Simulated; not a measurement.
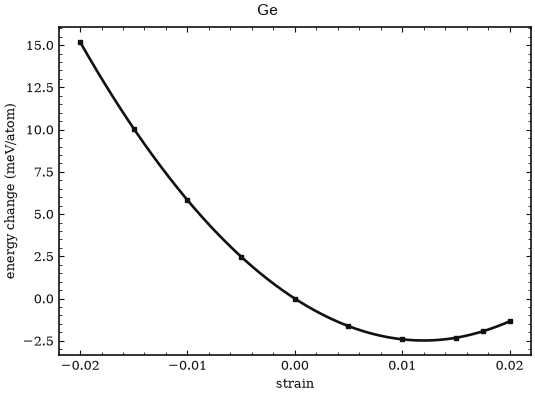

The plot gives the computed energy change against strain for Ge, space group Cmcm (No. 63).

The given structure:
```yaml
crystal:
  lattice:
    - [1.48805, -2.59469, 0.00000]
    - [1.48805, 2.59469, 0.00000]
    - [0.00000, 0.00000, 4.72760]
  atoms:
    - { symbol: Ge, position: [0.66655, 0.33345, 0.25000] }
    - { symbol: Ge, position: [0.33345, 0.66655, 0.75000] }
```

Computed with an electronic-structure code: homogeneous strain of a crystal along one Voigt pattern with engineering shear, fractional coordinates fixed, by plane-wave density functional theory with PAW datasets, free energies less that of the undisturbed cell, pressure positive in compression; scalar-relativistic. Level: r2SCAN, no spin polarisation.

wave cutoff 500 eV; k mesh 18×18×10; occupations Gaussian; smearing width 0.15 eV; k shift (0, 0, 0) (mesh steps); start as given; strain pattern (1, 1, 0, 0, 0, 0) (xx yy zz yz xz xy with engineering shear).

From this curve and the settings, what does the calculation give for the tensile stress summed over the strain pattern and pressure at the same points?

The tensile stress summed over the strain pattern rises from −10.0 GPa at strain −0.0200 to 2.4 GPa at 0.0200, and changes sign near 0.0120. The pressure falls from 5.233 GPa at strain −0.0200 to −0.835 GPa at 0.0200, and changes sign near 0.0135.

| strain | tensile stress summed over the strain pattern (GPa) | pressure (GPa) |
| --- | --- | --- |
| −0.0200 | −10.0 | 5.233 |
| −0.0150 | −8.3 | 4.343 |
| −0.0100 | −6.7 | 3.492 |
| −0.0050 | −5.1 | 2.678 |
| 0.0000 | −3.6 | 1.900 |
| 0.0050 | −2.1 | 1.162 |
| 0.0100 | −0.6 | 0.462 |
| 0.0150 | 0.9 | −0.202 |
| 0.0175 | 1.7 | −0.522 |
| 0.0200 | 2.4 | −0.835 |

Note: reference crystal is not relaxed.

Run times: 10 of the runs behind this (r2SCAN single point; inputs of 2 atoms) took 53 to 65 s of wall time each (median 59 s), on one thread of Intel Xeon at 2.5 GHz (Skylake/Cascade Lake). Launch command: `dft run input.yaml --threads 1 --pin off --max-ram 2560MiB --backend cpu --events-out ev --progress --plain --runs-dir out`. The hosts were shared with other jobs. The program was a development build.
